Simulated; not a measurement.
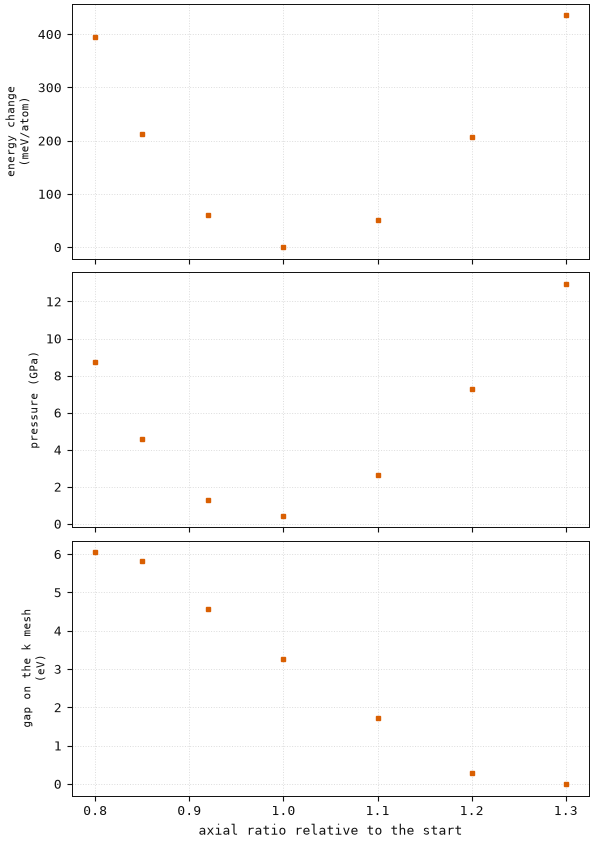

The picture above shows the energy change, pressure and gap on the k mesh against relative axial ratio for HC, space group P-3m1 (No. 164).

Starting cell:
```
CELL_PARAMETERS angstrom
2.52817 0.00000 0.00000
-1.26408 2.18946 0.00000
0.00000 0.00000 4.87345
ATOMIC_POSITIONS crystal
H 0.33333 0.66667 0.77383
H 0.66667 0.33333 0.22617
C 0.33333 0.66667 0.54708
C 0.66667 0.33333 0.45292
```

Method: deformation of a crystal at fixed volume, lengths along the axis scaled against those across it, fractional coordinates fixed, by plane-wave density functional theory with PAW datasets, free energies less that of the undisturbed cell, pressure positive in compression; scalar-relativistic. Level: PBEsol, no spin polarisation.

- wave cutoff: 420 eV
- k mesh: 12×12×6
- occupations: Gaussian
- smearing width: 0.05 eV
- k shift: (0, 0, 0) (mesh steps)
- start: as given
- path: axial
- axis direction: (0, 0, 1) (Cartesian unit vector)

The points at relative axial ratio 0.96 and 1.05 are left out of the plot. What values does the calculation give there?

```
axial ratio relative to the start  energy change (meV/atom)  pressure (GPa)  gap on the k mesh (eV)
                             0.96                        17             0.5                   3.904
                             1.05                        10             1.2                   2.474
```

Limits of the calculation: gap closes along the scan on a mesh chosen for the insulator; reference crystal is not relaxed; the atomic fractions, and in a volume scan the shape, are frozen while scaling, which makes layered, chain and framework solids too stiff.

Timing: 9 of the runs behind this (PBEsol single point; inputs of 4 atoms) took 0.65 to 0.7 s of wall time each (median 0.67 s), on one thread (processor not recorded). The program was a development build.
